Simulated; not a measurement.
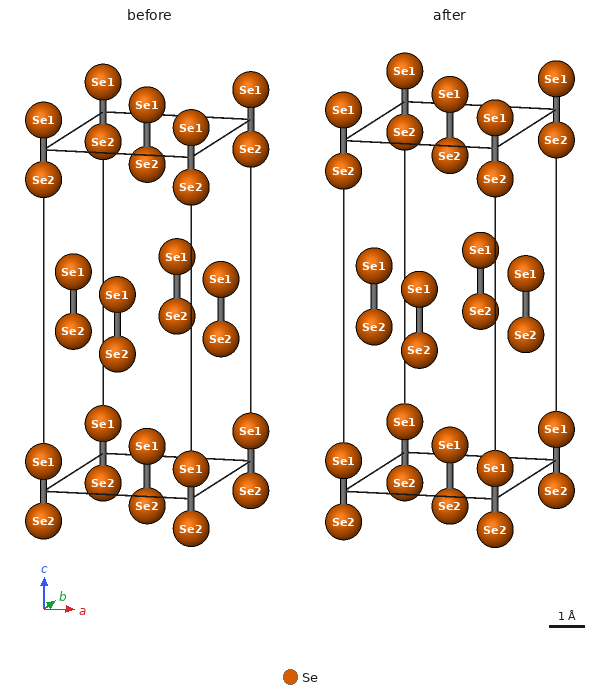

Left: a symmetric starting cell of Se (made from another compound by putting Se in place of O). Right: the same structure after one change, at the same scale. The picture is a ball-and-stick view of the conventional cell (4 times the calculation's cell), seen slightly off an axis. Lengths and directions refer to the drawn axes.

These are results of DFT PBEsol, scalar-relativistic, plane waves, PAW, not measurements. Set-up: plane-wave cutoff 420 eV; k-point mesh 12 × 12 × 12; occupations gaussian; smearing width 0.1 eV; no spin polarisation.

**What distinguishes the right structure from the left one?**

All lengths are scaled by +2.7 % (volume +8.3 %), the atoms keeping their fractional coordinates. No relaxation follows. The starting cell wasn't computed here and needn't be at equilibrium, so the pressure needn't be due to the change alone.

**What does the change do?**

The pressure is 22.7 GPa (not all of it need come from the change, since the unchanged cell can be under pressure at this level too). The principal stresses (compression positive) are 77.7 GPa along c, −3.9 GPa along a, −5.7 GPa along b. The largest forces, 21 eV/Å, act on Se1 and Se2; on Se2 it points along −c. Among the bonded contacts that change: Se–Se 1.737 → 1.784 Å. The space group stays Fmmm (No. 69).

The PBEsol single point behind this (2 atoms in its input) took 21 s on one thread (processor not recorded). The command was `dft run input.yaml --threads 1 --pin off --max-ram 1331MiB --backend cpu --events-out ev --progress --plain --runs-dir out`. The program was a development build.
